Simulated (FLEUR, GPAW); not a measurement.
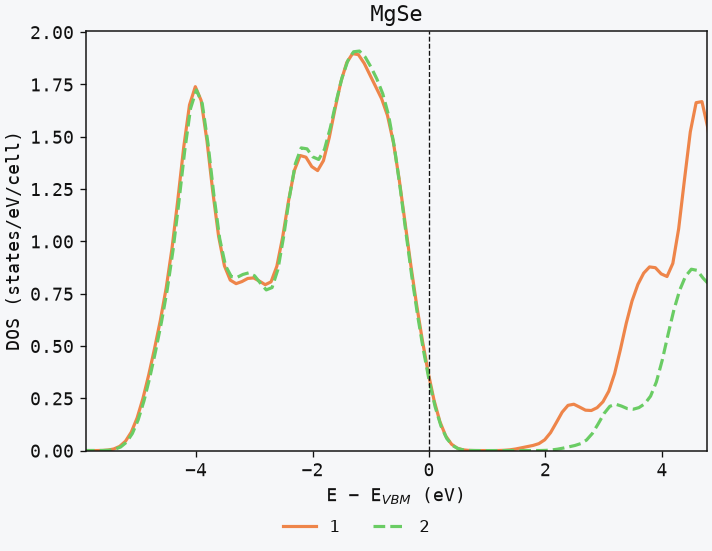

Total densities of states of rocksalt MgSe, space group Fm-3m (No. 225), 2 atoms in the primitive cell (cubic a = 5.451 Å), by two methods on the same cell. The DOS curves are built from the levels of the k mesh with Gaussians 0.55 eV wide, which also blur the band edges; ripples of that width can come from the mesh. Each is counted from its own valence-band top.

### Which curve is which? The methods: PBEsol (FLEUR), r2SCAN (GPAW).

1 is PBEsol (FLEUR); 2 is r2SCAN (GPAW). PBEsol (FLEUR) gives a gap of 1.77 eV and r2SCAN (GPAW) gives a gap of 2.51 eV.

Settings. PBEsol (FLEUR): all-electron, no spin polarisation, no spin-orbit coupling, 8×8×8 k mesh, Fermi-Dirac smearing of 0.05 eV (FLEUR MaX-R8.1 (later development tree)). r2SCAN (GPAW): GPAW PAW data sets (gpaw-data 1.2.1), no spin polarisation, no spin-orbit coupling, 8×8×8 k mesh, 800 eV cutoff, Fermi-Dirac smearing of 0.05 eV (GPAW 26.7.0).

Gaps are the smallest over all k points computed. The two runs differ in program as well. Spin-orbit coupling is left out, which matters for Se. LDA, GGA and most meta-GGA functionals understate gaps. r2SCAN (GPAW): the PAW data sets were made with another functional.

Wall-clock times with 2 atoms in the input: r2SCAN band structure in GPAW, 2.8 min on one thread of Intel Xeon Platinum 8375C (Ice Lake). The times give a sense of scale. The hosts were shared with other jobs.
